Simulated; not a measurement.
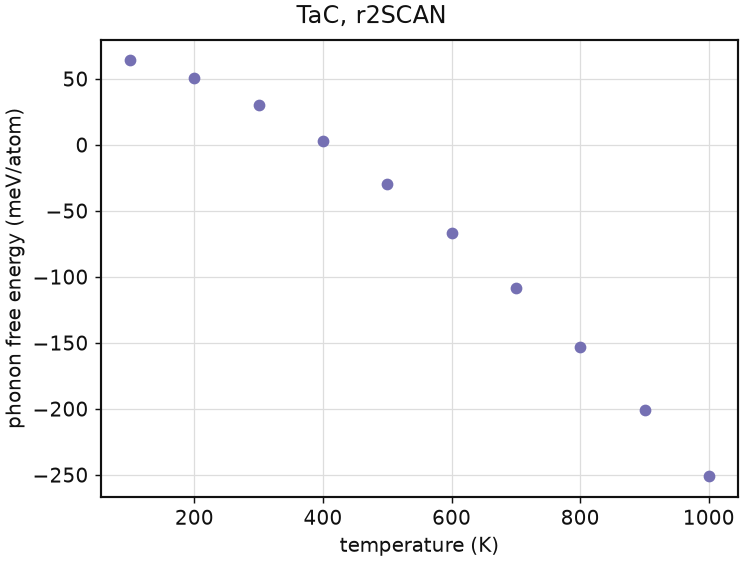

Plotted: phonon free energy against temperature for TaC, space group Fm-3m (No. 225).

Structure:
```xyz
2
Lattice="0.0000 2.2311 2.2311 2.2311 0.0000 2.2311 2.2311 2.2311 0.0000" Properties=species:S:1:pos:R:3 pbc="T T T"
Ta    0.0000    0.0000    0.0000
C     2.2311    2.2311    2.2311
```

Method: plane-wave density functional theory, PAW datasets, Gaussian smearing 0.15 eV: harmonic lattice thermodynamics at fixed volume from displacements in the supercell given; kB is Boltzmann's constant. Level: r2SCAN, no spin polarisation.

- PAW set: soft_2
- wave cutoff: 500 eV
- symmetry use: detected
- k mesh of unit cell: 14×14×14
- supercell: (2, 2, 2)

From this curve and the settings, what does the calculation give for the phonon entropy and phonon heat capacity at the same points?

The phonon entropy rises from 0.975 kB/atom at temperature 100 K to 6.010 kB/atom at 1000 K. The phonon heat capacity rises from 1.214 kB/atom at temperature 100 K to 2.904 kB/atom at 1000 K.

```json
{"temperature (K)": "100", "phonon entropy (kB/atom)": "0.975", "phonon heat capacity (kB/atom)": "1.214"}
{"temperature (K)": "200", "phonon entropy (kB/atom)": "1.994", "phonon heat capacity (kB/atom)": "1.785"}
{"temperature (K)": "300", "phonon entropy (kB/atom)": "2.809", "phonon heat capacity (kB/atom)": "2.232"}
{"temperature (K)": "400", "phonon entropy (kB/atom)": "3.491", "phonon heat capacity (kB/atom)": "2.499"}
{"temperature (K)": "500", "phonon entropy (kB/atom)": "4.067", "phonon heat capacity (kB/atom)": "2.655"}
{"temperature (K)": "600", "phonon entropy (kB/atom)": "4.560", "phonon heat capacity (kB/atom)": "2.750"}
{"temperature (K)": "700", "phonon entropy (kB/atom)": "4.989", "phonon heat capacity (kB/atom)": "2.811"}
{"temperature (K)": "800", "phonon entropy (kB/atom)": "5.367", "phonon heat capacity (kB/atom)": "2.853"}
{"temperature (K)": "900", "phonon entropy (kB/atom)": "5.705", "phonon heat capacity (kB/atom)": "2.882"}
{"temperature (K)": "1000", "phonon entropy (kB/atom)": "6.010", "phonon heat capacity (kB/atom)": "2.904"}
```

Keep in mind: a metal or a gap under 0.1 eV, low and unstable modes depend on mesh and smearing.

Run time: the r2SCAN phonon run behind this took 77 s of wall time on 4 threads of Intel Xeon at 2.7 GHz, with a peak memory of 1.8 GiB. Launch command: `dft run input.yaml --threads 4 --pin off --max-ram 7168MiB --backend cpu --events-out ev --progress --plain --runs-dir out`. The host was shared, so the time is rough. The program was a development build.
